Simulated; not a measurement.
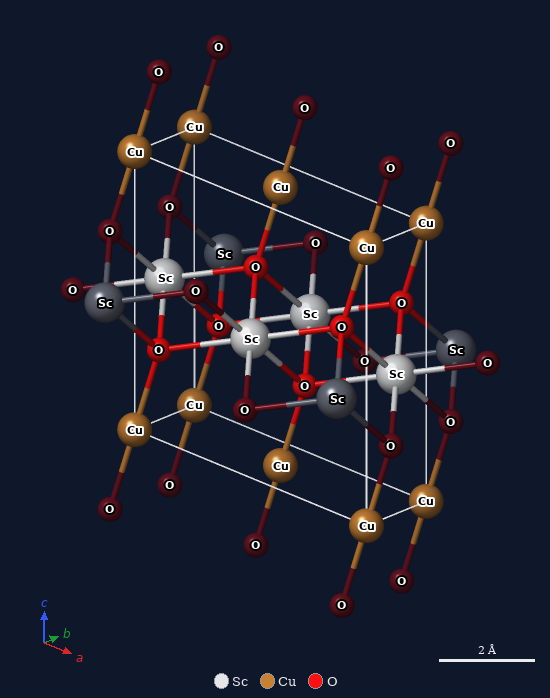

An orthographic ball-and-stick view of the structure, slightly off an axis. The conventional unit cell is outlined; an atom on or near a face, edge or corner is repeated at each equivalent position. Bonds that leave the box are completed with the atoms at their other ends, in fainter colours.

ScCuO$_{2}$, space group C2/m (No. 12), a = 5.570 Å, b = 3.383 Å, c = 5.973 Å, α = 90.00°, β = 108.11°, γ = 90.00°. The cell started as a structure based on an entry of the Crystallography Open Database. The cell was then strained or its atoms displaced on purpose. It was run through an electronic-structure code as a DFT input.

This one geometry was computed with an electronic-structure code (DFT, plane waves, PAW) at three levels of theory: HSE06, PBE and r2SCAN. It was relaxed with r2SCAN and then strained.

Question: Which level gives the highest pressure at this volume, and what does that say about its equilibrium volume?

Answer: Highest: PBE (-2.6 GPa), which points to the largest equilibrium volume. Lowest, with the smallest volume: r2SCAN (-6.1 GPa). Levels within 0.5 GPa of each other can't be told apart.

Question: How does the band gap change with the level of theory?

Answer: PBE: a gap of 2.14 eV, indirect; r2SCAN: a gap of 2.37 eV, indirect; HSE06: a gap of 3.53 eV, indirect.

Question: Collect the results in a table.

Answer:
| level | cutoff (eV) | k-mesh of the run's cell | gap (eV) | pressure (GPa) |
| --- | --- | --- | --- | --- |
| HSE06 | 420 | 6×6×6 | 3.53 | -5.3 |
| PBE | 420 | 10×10×10 | 2.14 | -2.6 |
| r2SCAN | 500 | 10×10×10 | 2.37 | -6.1 |

Gaps are taken on the k-mesh, the band path or extra points of each run.

Wall times with 4 atoms in the input: PBE single point, 5.3 s; r2SCAN single point, 17 s; HSE06 single point, 1.8 min. They ran on 4 threads of Arm Neoverse V2. Launch command: `dft run input.yaml --threads 4 --pin off --max-ram 4608MiB --backend cpu --events-out ev --progress --plain --runs-dir out`. The times give a sense of scale, and aren't a controlled comparison. The hosts were shared, so the times are rough. The program was a development build.
